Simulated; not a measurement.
ScAl2: several calculations on one system

Part 1: Relaxation

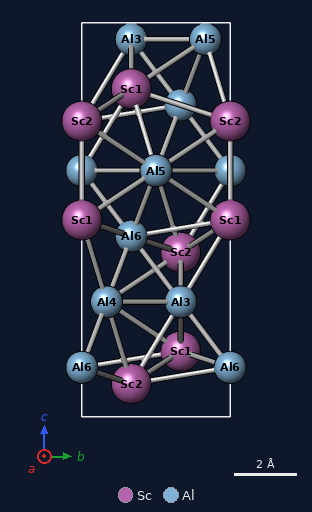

This is the input geometry for a relaxation of solid ScAl₂ (set up in R-3m). Style: ball-and-stick. Shown: the conventional cell (3 times the calculation's cell), along the a axis. Lengths and directions refer to the drawn axes.

Case: biaxial strain in the a-b plane of +4.0 %; c and atoms relaxed.

The calculation used DFT PBEsol, scalar-relativistic, plane waves, PAW.

The input:
```yaml
crystal:
  lattice:
    - [0.0, 3.9139385172, 3.9139385172]
    - [3.9139385172, 0.0, 3.9139385172]
    - [3.7533666806, 3.7533666806, 0.1605718366]
  atoms:
    - { symbol: Sc, position: [0.4995462556, 0.4995462556, 0.5013612332] }
    - { symbol: Sc, position: [0.7504537444, 0.7504537444, 0.7486387668] }
    - { symbol: Al, position: [0.125, 0.125, 0.125] }
    - { symbol: Al, position: [0.625, 0.125, 0.125] }
    - { symbol: Al, position: [0.125, 0.625, 0.125] }
    - { symbol: Al, position: [0.125, 0.125, 0.625] }
basis:
  ecutwfc: 420
kpoints:
  mp_grid: { grid: [8, 8, 8] }
hamiltonian:
  xc: pbesol
scf:
  occupations: { method: gaussian, width: 0.1 }
output:
  forces: true
  stress: true
  eigenvalues: true
relax:
  adjacent_minimum: "off"
  f_tol: 0.008
  max_steps: 40
  cell: { stress_tol: 0.015, fix: [a, b, gamma] }
```

Launched with:
```bash
dft run input.yaml --threads 1 --pin off --max-ram 2560MiB --backend cpu --events-out ev --progress --plain --runs-dir out
```

Q: Where does the relaxation end?

A: After 3 accepted moves (4 points after the start) the energy has fallen by 2.5 meV per cell of the calculation. The largest force component goes from 0.011 to under 0.0001 eV/Å. Pressure: −4.09 GPa at the start and −4.60 GPa at the end. The SCF was repeated once at an unchanged geometry on a basis and grid sized afresh for the cell, which shifted the energy by 0.2 meV per cell of the calculation at most. The atoms keep their places relative to the cell (all moves are under 0.005 Å). The drawn cell changes as follows: a = b unchanged at 5.535 Å, c 12.724 → 12.802 Å (+0.6 %); the volume changes by +0.6 %. Among the contacts that change: Sc1–Sc2 3.193 → 3.218 Å, Sc1–Al3 3.090 → 3.101 Å, Al3–Al6 2.655 → 2.666 Å, Sc1–Al3 (another image) 3.195 → 3.201 Å. The space group stays R-3m (No. 166).

Part 2: Relaxation

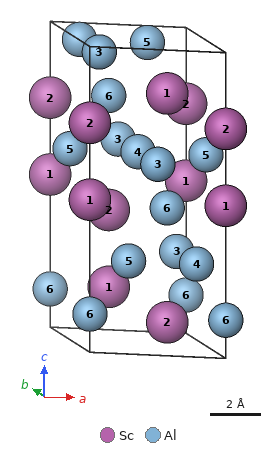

This is the input geometry for a relaxation of crystalline ScAl$_{2}$ (set up in R-3m). Style: spheres-only. Shown: the conventional cell (3 times the calculation's cell), slightly off an axis. Lengths and directions refer to the drawn axes.

Case: biaxial strain in the a-b plane of +6.0 %; c and atoms relaxed.

Method: DFT PBEsol, scalar-relativistic, plane waves, PAW.

The input:
```yaml
crystal:
  lattice:
    - [0.0, 3.9892065657, 3.9892065657]
    - [3.9892065657, 0.0, 3.9892065657]
    - [3.7483488107, 3.7483488107, 0.2408577549]
  atoms:
    - { symbol: Sc, position: [0.499293758, 0.499293758, 0.5021187259] }
    - { symbol: Sc, position: [0.750706242, 0.750706242, 0.7478812741] }
    - { symbol: Al, position: [0.125, 0.125, 0.125] }
    - { symbol: Al, position: [0.625, 0.125, 0.125] }
    - { symbol: Al, position: [0.125, 0.625, 0.125] }
    - { symbol: Al, position: [0.125, 0.125, 0.625] }
basis:
  ecutwfc: 420
kpoints:
  mp_grid: { grid: [8, 8, 8] }
hamiltonian:
  xc: pbesol
scf:
  occupations: { method: gaussian, width: 0.1 }
output:
  forces: true
  stress: true
  eigenvalues: true
relax:
  adjacent_minimum: "off"
  f_tol: 0.008
  max_steps: 40
  cell: { stress_tol: 0.015, fix: [a, b, gamma] }
```

Launched with:
```bash
dft run input.yaml --threads 1 --pin off --max-ram 2560MiB --backend cpu --events-out ev --progress --plain --runs-dir out
```

Question: Where does the relaxation end?

Answer: No atom moves by more than 0.005 Å relative to the cell. The drawn cell changes as follows: a = b unchanged at 5.642 Å, c 12.567 → 12.705 Å (+1.1 %); the volume changes by +1.1 %. Among the contacts that change: Sc1–Sc2 3.160 → 3.200 Å, Sc1–Al3 3.076 → 3.098 Å, Al3–Al6 2.653 → 2.671 Å, Sc1–Al3 (another image) 3.233 → 3.243 Å. The space group stays R-3m (No. 166). Over 3 accepted moves (4 points after the start) the energy falls by 1.4 meV per atom. The largest force component goes from 0.0065 to 0.00047 eV/Å. Pressure: −5.43 GPa at the start and −6.31 GPa at the end. At 1 point the geometry stayed and the basis and grid were re-selected for the new cell (energy shift of 0.1 meV per atom at most each time). The run took 52 s on 1 thread of Intel(R) Xeon(R) Platinum 8488C (Sapphire Rapids), on a shared host, peak memory 0.54 GiB.

History of the run:

```csv
step,"E − E(0), meV/atom","largest force component, eV/Å","pressure, GPa","volume, Å³/atom",note
0,0.00,0.0065,-5.43,19.245,
1,-1.13,0.0146,-6.58,19.524,
2,-1.29,0.0028,-6.33,19.458,
3,-1.30,0.0005,-6.31,19.455,
4,-1.35,0.0005,-6.31,19.455,"same geometry, new basis"
```

After the run, drawn alike:

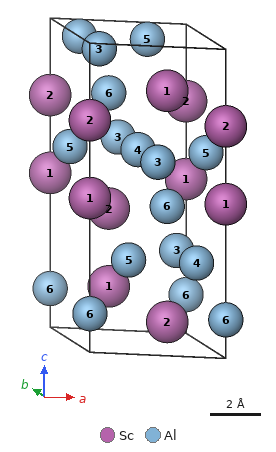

Part 3: Series

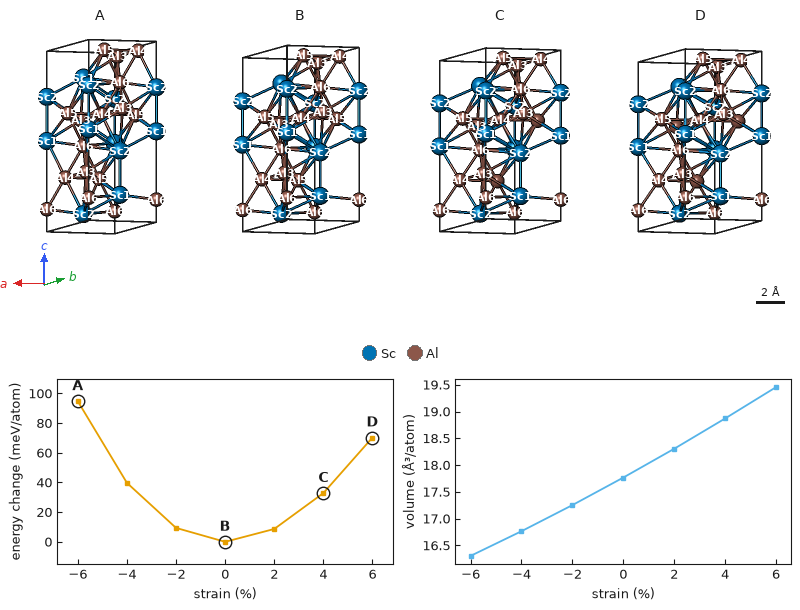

Members of a series of calculations on solid ScAl2 (set up in Fd-3m), marked on the first curve. A ball-and-stick model of the conventional cell (3 times the calculation's cell), seen from a free direction. Lengths and directions refer to the drawn axes.

Computed with DFT PBEsol, scalar-relativistic, plane waves, PAW. Settings: plane-wave cutoff 420 eV; k-point mesh 8 × 8 × 8; occupations gaussian; smearing width 0.1 eV; no spin polarisation.

Which kind of strain is it, and how does the structure respond?

Biaxial strain in the a–b plane, c and atoms relaxed. A (strain −6.0 %): energy change 94.8 meV/atom, volume 16.31 Å³ per atom. B (strain 0.0 %): energy change 0.0 meV/atom, volume 17.77 Å³ per atom. C (strain 4.0 %): energy change 32.9 meV/atom, volume 18.87 Å³ per atom. D (strain 6.0 %): energy change 70.3 meV/atom, volume 19.45 Å³ per atom. The rest compares A with D. Cell: a = b 5.003 → 5.642 Å (+12.8 %), c 13.540 → 12.705 Å (−6.2 %). Volume +19.3 %. Among the bonded contacts that change: Al–Sc 2.951 → 3.298 Å, Al–Al 2.501 → 2.821 Å, Sc–Sc 3.130 → 3.418 Å.
